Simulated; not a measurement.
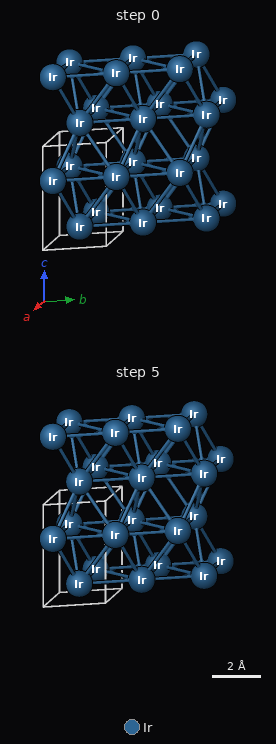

The structure of solid Ir (set up in P6_3/mmc) before (top) and after (bottom) a relaxation, at one scale.

The picture is a ball-and-stick view of the cell of the calculation, repeated 2 × 3 × 2 with one cell outlined, seen slightly off an axis.

The run lets cell and atoms move.

The calculation used an electronic-structure code, Kohn-Sham DFT of a periodic cell, PBEsol, built-in PAW.

Input file:
```yaml
crystal:
  lattice:
    - [2.7513778946, 0.0, 0.0]
    - [-1.3756889473, 2.3827631521, 0.0]
    - [0.0, 0.0, 4.46229]
  atoms:
    - { symbol: Ir, position: [0.3333333333, 0.6666666667, 0.25] }
    - { symbol: Ir, position: [0.6666666667, 0.3333333333, 0.75] }
hamiltonian:
  xc: pbesol
  pseudopotentials: { kind: paw }
kpoints:
  mp_grid: { grid: [11, 11, 6] }
scf:
  occupations: { method: fermi_dirac, width: 0.05 }
output:
  forces: true
  stress: true
  eigenvalues: true
relax:
  f_tol: 0.01
  max_steps: 40
  cell: { stress_tol: 0.05, p_target: 5.0 }
```

Run as
```bash
dft run input.yaml --threads 2 --pin off --max-ram 5632MiB --backend cpu --events-out ev --progress --plain --runs-dir out
```

Q: Summarise the run.

A: No atom moves by more than 0.005 Å relative to the cell. The volume changes by −4.7 %, with a = b 2.751 → 2.708 Å (−1.6 %), c 4.462 → 4.391 Å (−1.6 %). Some distances before and after: Ir–Ir 2.739 → 2.695 Å, Ir–Ir 2.751 → 2.708 Å. The space group stays P6_3/mmc (No. 194). The energy falls by 17.5 meV per atom in 3 accepted moves (5 points after the start). With the target pressure of 5 GPa, the enthalpy E + pV changes by −38.9 meV per atom. All forces vanish by symmetry, so only the cell relaxes. Pressure: −12.35 GPa at the start and 5.04 GPa at the end. The line search rejected the trial step at point 1 of the run, counted from 0. At 1 point the geometry stayed and the basis and grid were re-selected for the new cell (energy shift of 0.4 meV per atom at most each time). Cost: 8.1 s on 2 threads of AMD EPYC 7R43 64-Core Processor (Zen 3) (shared host), peak memory 0.37 GiB.
